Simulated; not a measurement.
Ti$_{8}$O$_{13}$, 63 atoms, a = 7.69 Å, b = 7.69 Å, c = 13.91 Å, α = 90.00°, β = 90.00°, γ = 120.00°.

Space group R-3; a cell that goes back to a database of computed crystals (as listed there, or changed since), not necessarily the ambient phase; computed without spin polarisation.

These are results of DFT PBEsol, scalar-relativistic, plane waves, PAW, not measurements.

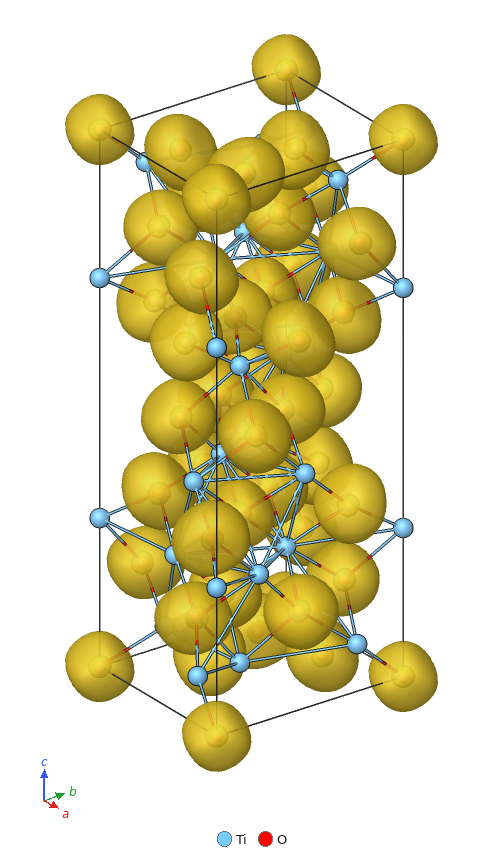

Ti$_{8}$O$_{13}$. Isosurface of the electron localisation function at 0.6 (yellow), seen slightly off an axis. Core shells and regions of very low density are left out. Sticks mark near contacts.

In a PAW calculation such maps are meaningful between the atoms, not at the nuclei.

Identify the bonds, lone pairs and shells in this picture.

The ELF exceeds this value in 39 regions wrapped around O (the valence shell of each), counted in one cell of 63 atoms. Any copies at cell faces, edges or corners count once. Profiles from the grid: Ti–O (1.85 Å): the ELF peaks at about 0.80 in the valence shell of O, 0.6 Å from its nucleus, and is about 0.25 at the midpoint (no localised pair shows between them). Ti–Ti (2.85 Å): the ELF is about 0.15 at the midpoint: no localised pair shows between them.

Cost: the PBEsol cell relaxation behind this (21 atoms in its input) took 2.8 min of wall time on 4 threads of virtual AMD Turin (Zen 5), with a peak memory of 1.4 GiB. Command: `dft run input.yaml --threads 4 --pin off --max-ram 10240MiB --backend cpu --events-out ev --progress --plain --runs-dir out`. The host was shared with other jobs. The program was a development build.
